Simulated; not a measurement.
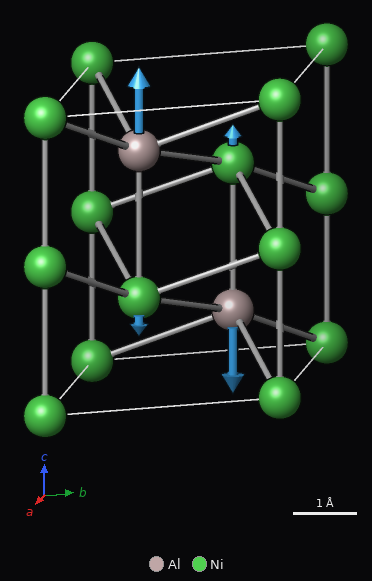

One vibrational mode of a crystal of AlNi2 at the zone centre. The blue arrows give the relative displacements of the atoms. A ball-and-stick model of the cell of the calculation, seen slightly off an axis.

Method: DFT PBEsol, scalar-relativistic, plane waves, PAW. (plane-wave cutoff 420 eV; k-point mesh 12 × 12 × 8; occupations fermi dirac; smearing width 0.15 eV; no spin polarisation)

The frequencies depend somewhat on the k-mesh and the smearing.

Q: Give the symmetry, activity and frequency of this mode.

A: This is the A₁g mode at 335 cm⁻¹, optical level 8 of 10, counted from below, Raman-active by symmetry. The Ni (1b) and Ni (1a) atoms stay at rest; all motion is along c; atoms of one kind move against one another, with no net shift of any sublattice; the kinetic energy is shared as Al 81 %, Ni 19 %.

The PBEsol phonon run behind this took 5.4 min on 2 threads of Intel Xeon 6975P-C (Granite Rapids), with a peak memory of 3.2 GiB. The host was shared, and the program was a development build.
